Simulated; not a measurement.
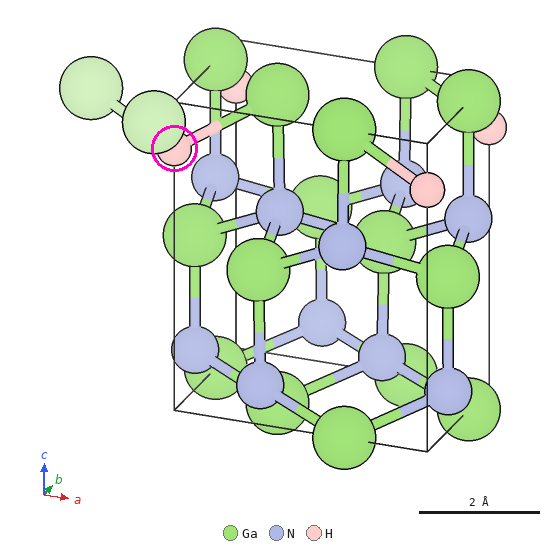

A ball-and-stick picture of a crystal structure, seen slightly off an axis. The box is the conventional unit cell; atoms on or close to its faces, edges and corners are drawn wherever they repeat. The neighbours of the ringed atom that lie outside the box are added in fainter colours.

Cell dimensions are a = 5.574 Å, b = 5.574 Å, c = 5.243 Å, α = 90.00°, β = 90.00°, γ = 120.00°.

Contacts drawn as bonds: Ga–H up to 2.09 Å, Ga–N up to 2.47 Å (cut-off distances).

Count the atoms and give the formula.

Answer. Ga6HN6. The cell holds 6 Ga, 1 H, 6 N, counting shared atoms by their share.

State the space group and its number.

Answer. P31m (No. 157), with Ga on 3c, Ga on 3c, N on 3c, N on 3c and H on 1a.

Which atoms are bonded to N?

Answer. Each N has four Ga in a tetrahedral arrangement at about 2.0 Å.

What extended units do the bonds make?

Answer. The bonds build a three-dimensional framework.

The initial geometry was a structure listed in the Materials Project, repeated into a supercell with a point defect put in. Later steps of the study changed the cell or its atoms. The program was used for an electronic-structure calculation on it.

Timing: a run of the PBE path search behind this (13 atoms in its input) took 6.4 min of wall time on 4 threads of Arm Neoverse V1, with a peak memory of 1.6 GiB. The command was `dft run input.yaml --threads 4 --pin off --max-ram 8192MiB --backend cpu --events-out ev --progress --plain --runs-dir out`. The host was shared with other jobs. The program was a development build.
